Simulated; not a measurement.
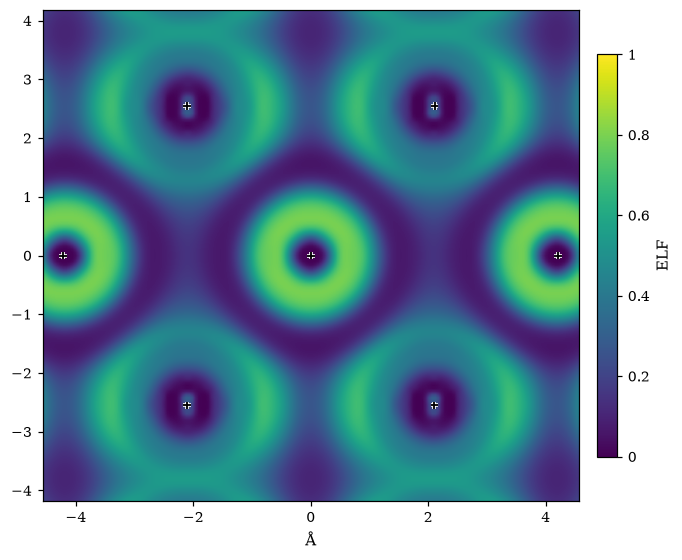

The electron localisation function on a plane through atoms (crosses mark nuclei in the plane).

Computed with an electronic-structure code, DFT PBE, scalar-relativistic, plane waves, PAW.

Candidates:
A. PbSe, a = 7.64 Å, b = 4.27 Å, c = 7.40 Å, α = 90.00°, β = 90.00°, γ = 90.00°. Space group Amm2; started from the antiNiAs prototype, which need not be the ambient phase; changed on purpose from its base cell (atom 2 (Pb) moved 0.05 A along y).
B. EuGe2, a = 4.42 Å, b = 4.42 Å, c = 4.21 Å, α = 90.00°, β = 90.00°, γ = 120.00°. Space group P6/mmm; a cell that goes back to a database of computed crystals (as listed there, or changed since), not necessarily the ambient phase; started from the EuGe2 prototype, which need not be the ambient phase; no Hubbard U on the f states and no spin–orbit coupling; spin-polarised.
C. PtS, a = 3.74 Å, b = 3.74 Å, c = 5.57 Å, α = 90.00°, β = 90.00°, γ = 120.00°. Space group P6₃/mmc; started from the NiAs prototype, which need not be the ambient phase; the program warned that a starting moment wasn't kept; spin-polarised, but the moments vanished.

Q: Which candidate gave the map?

A: Candidate B: EuGe2 on the (110) plane of the conventional cell, which holds Eu and Ge. Eu–Ge (3.31 Å): the ELF peaks at about 0.55 in the valence shell of Ge, 1.2 Å from its nucleus, and drops to about 0.10 between the two atoms: no shared electron pair shows on this line.

Cost: 3 timed runs behind this (inputs of 3 to 4 atoms) needed 16 to 68 s of wall time each, on 2 threads of various AMD EPYC, Arm Neoverse and Intel Xeon processors. For example: PBE single point, 18 s. Launch command: `dft run input.yaml --threads 2 --pin off --max-ram 2662MiB --backend cpu --events-out ev --progress --plain --runs-dir out`. The hosts were shared, so the times are rough. The program was a development build.
